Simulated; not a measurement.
# ZnO: what the fields show

```
CELL_PARAMETERS angstrom
0.00000 0.00000 3.20550
0.00000 -5.43840 0.00000
5.43840 0.00000 0.00000
ATOMIC_POSITIONS crystal
Zn 0.50000 0.56645 0.18129
Zn 0.50000 0.93101 0.81673
Zn 0.00000 0.43355 0.68129
Zn 0.00000 0.06899 0.31672
O 0.50000 0.58557 0.82188
O 0.50000 0.94990 0.18621
O 0.00000 0.05009 0.68623
O 0.00000 0.41442 0.32191
```

Space group Pmn2₁; a point of a scan over the structure, not its minimum; a structure from a database of computed crystals, not necessarily the ambient phase; not relaxed (largest force 1.7 eV/Å); PAW files of the earlier set (soft_1).

Level of theory: DFT LDA, scalar-relativistic, plane waves, PAW.

In a PAW calculation such maps are meaningful between the atoms, not at the nuclei.

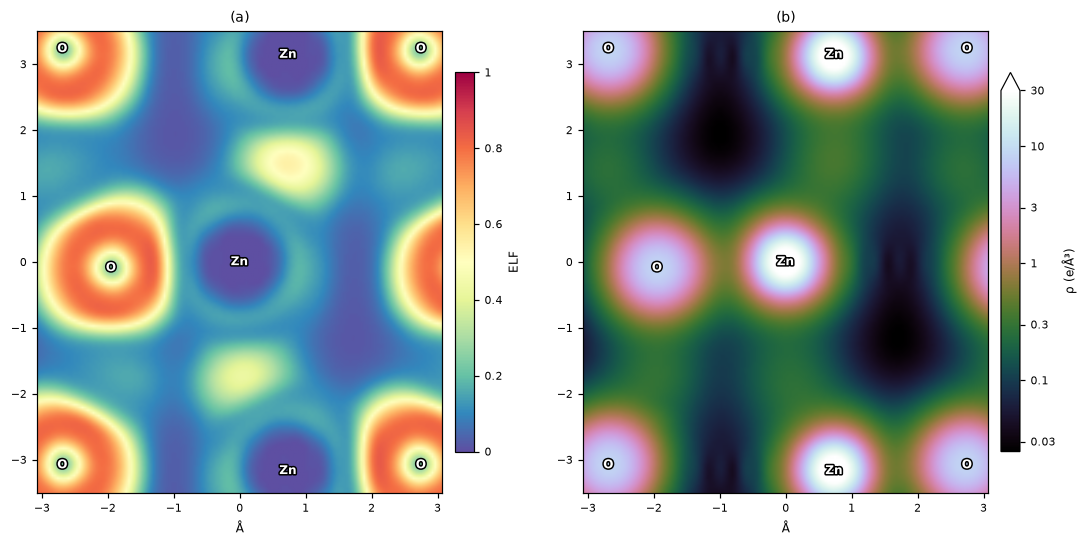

Figure 1. (a) ELF; (b) valence pseudo-density on the (110) plane of the conventional cell.

Interpret the plot.

- The section cuts through Zn and O sites.
- Zn–O (1.96 Å): ρ is about 0.64 e/Å³ halfway; the ELF peaks at about 0.85 in the valence shell of O, 0.6 Å from its nucleus, and is about 0.25 at the midpoint (no localised pair shows between them).
- Zn–O (2.01 Å): ρ is about 0.57 e/Å³ halfway; the ELF peaks at about 0.85 in the valence shell of O, 0.6 Å from its nucleus, and is about 0.20 at the midpoint: no localised pair shows between them.
- Between the atoms the lowest density in this plane is 0.02 e/Å³.

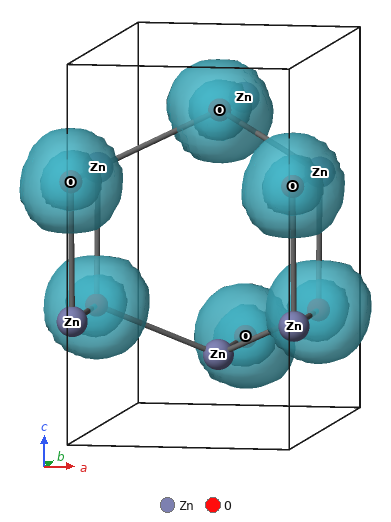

Figure 2. Isosurface of the electron localisation function at 0.75 (cyan), seen slightly off an axis. Only the valence region is drawn (cores and ρ < 0.01 e/Å³ removed). Sticks mark near contacts.

Identify the bonds, lone pairs and shells in this picture.

The ELF exceeds this value in four regions wrapped around O (the valence shell of each), counted in one cell of 8 atoms. Regions shared between cells count once.


Zn–O (1.87 Å): the ELF peaks at about 0.85 in the valence shell of O, 0.6 Å from its nucleus, and is about 0.25 at the midpoint: no localised pair shows between them.

Does the calculation give a band gap?

It is gapped, with a Kohn–Sham gap of 0.67 eV on the k-point mesh, an upper bound to the gap of this method.

The LDA single point behind this (8 atoms in its input) took 29 s of wall time on 4 threads of Arm Neoverse V1, with a peak memory of 0.67 GiB. The command was `dft run input.yaml --threads 4 --pin off --max-ram 8192MiB --backend cpu --events-out ev --progress --plain --runs-dir out`. The host was shared with other jobs. The program was a development build.
